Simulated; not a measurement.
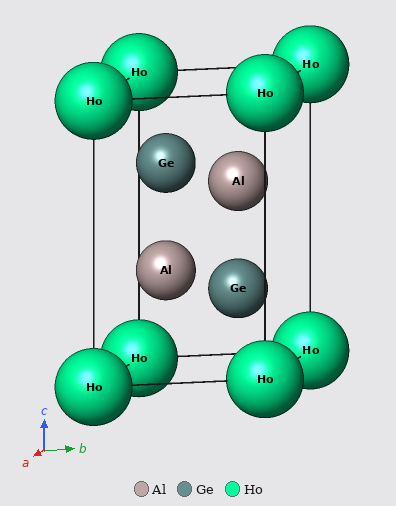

Shown here is a spheres-only view of the crystal, taken slightly off an axis. The outline marks the conventional unit cell.

Q: Which compound is drawn?

A: HoAl2Ge2. The cell holds 1 Ho, 2 Al, 2 Ge, counting shared atoms by their share.

Q: Which Bravais lattice does it have?

A: Primitive hexagonal lattice; the crystal system is trigonal.

Q: Name the space group.

A: P-3m1 (No. 164), with Al on 2d, Ge on 2d and Ho on 1a.

The cell started as a structure listed in the Materials Project. It was relaxed at fixed volume with DFT r2SCAN, scalar-relativistic, plane waves, PAW.

The r2SCAN fixed-volume relaxation behind this (5 atoms in its input) took 76 s of wall time on 4 threads of Arm Neoverse V2, with a peak memory of 0.92 GiB. The host was shared with other jobs. The program was a development build.
